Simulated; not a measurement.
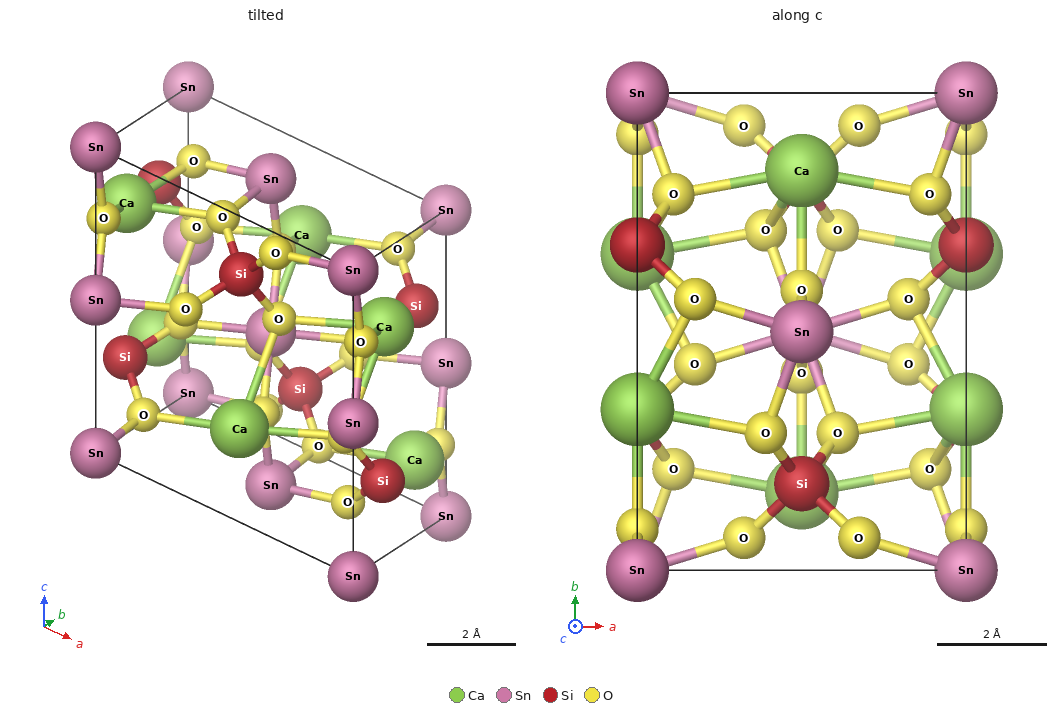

Crystal structure, ball-and-stick style, seen slightly off an axis and along the c axis. Thin lines show the conventional unit cell, with boundary atoms drawn in all their periodic places. Cell: a = 6.59 Å, b = 8.79 Å, c = 7.07 Å, α = 90.00°, β = 113.34°, γ = 90.00°.

Where the cell comes from: a measured structure from the Crystallography Open Database, scaled to 96.3 % of the listed volume. No relaxation was applied. It was run through an electronic-structure code as a DFT input.

### Notes on the structure:

The solid is CaSiSnO₅. Its lattice is base-centred monoclinic, its space group C2/c (No. 15). Content of the cell: 4 Ca, 4 Si, 4 Sn, 20 O (Z = 4). Around each Ca lie seven O at about 2.2 to 2.7 Å. About every Sn there are six O in a distorted octahedral arrangement at about 1.9 to 2.1 Å. Si bonds to four O in a tetrahedral arrangement at about 1.6 Å. O takes three kinds of site: 4e with two Sn and one Ca (about 1.9 Å to Sn, 2.2 Å to Ca); 8f with one Sn, one Ca and one Si (about 2.1 Å to Sn, 2.4 Å to Ca, 1.6 Å to Si); 8f with two Ca, one Sn and one Si in a distorted tetrahedral arrangement (about 2.4 to 2.7 Å to Ca, 2.1 Å to Sn, 1.6 Å to Si). The bonds build a three-dimensional framework.

Level of theory and settings: unnamed code, DFT, PAW plane waves, r2SCAN, a kinetic-energy cutoff of 500 eV, k-points about 0.25 Å⁻¹ apart, Fermi-Dirac smearing of 0.1 eV, no spin polarisation.

### What does the calculation say: metal or gapped?

An insulator at this level, with a gap of 4.73 eV on the k-mesh.

### List the Bader charges.

Ca +1.64 e; Si +3.33 e; Sn +2.68 e; O -1.58 to -1.34 e.

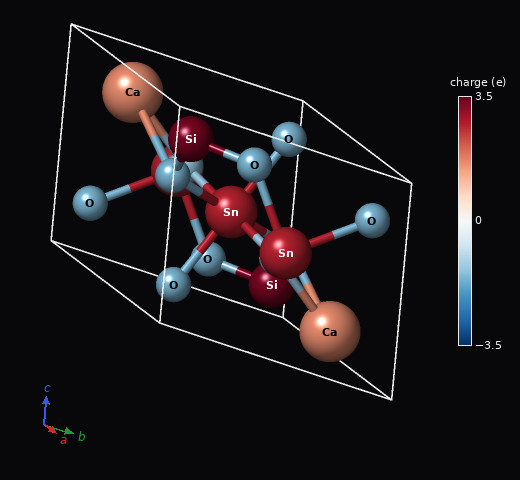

The atoms coloured by those charges. The run's cell of 16 atoms is drawn, so axes and origin can differ from the first picture.

### Are forces and stress small enough to call this relaxed?

No. The largest force is 0.60 eV/Å, on O. The pressure is 8.8 GPa, so the cell would expand.

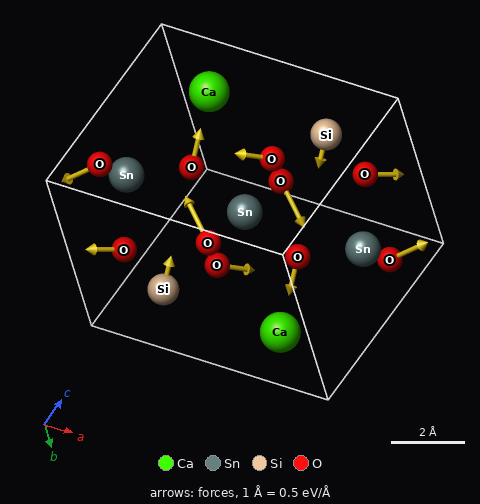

The forces as arrows. The run's cell of 16 atoms is drawn, so axes and origin can differ from the first picture.

Timing: the run behind this (16 atoms in its input) took 2.5 min on one thread (processor not recorded). The program was a development build.
